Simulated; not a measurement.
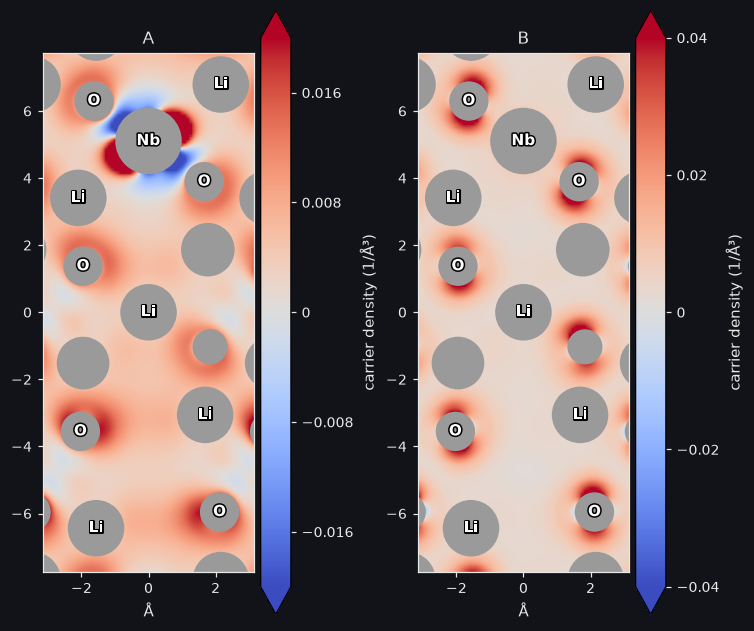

Li₇NbO₆, doped once with holes and once with electrons (0.25 e in the calculation's cell of 14 atoms, uniform background, atoms fixed). Each panel shows the carrier's density (positive where it sits) on the (100) plane of the conventional cell; grey discs cover the cores. Cores are masked to 0.8 Å (Li), 1.0 Å (Nb) and 0.6 Å (O).

Space group R3; not relaxed (largest force 0.5 eV/Å); the calculation finds a residual pressure of about −6 GPa at this fixed cell. The cell comes from a database of computed structures, not from a measurement.

These are results of DFT r2SCAN, scalar-relativistic, plane waves, PAW, not measurements.

> Tell the hole from the electron.

A is the electron: outside the cores it is densest at the edge of the masked core of Nb; it divides as O about 70 %, Nb about 20 % and Li about 10 %. B is the hole: outside the cores it is densest at the edge of the masked core of O; it divides as O about 90 %, Li little and Nb little. Shares are sums over atomic cells sized by the Bader volumes, which fill 15 % (Li), under 10 % (Nb) and 75 % (O) of the cell, so only an excess over these marks a preference; they are shares of the net change, screening included, and the band-edge orbitals themselves can be more concentrated.

Run times: 32 s (electron) and 33 s (hole), on 4 threads of Intel(R) Xeon(R) 6975P-C (Granite Rapids), with other jobs on the host.
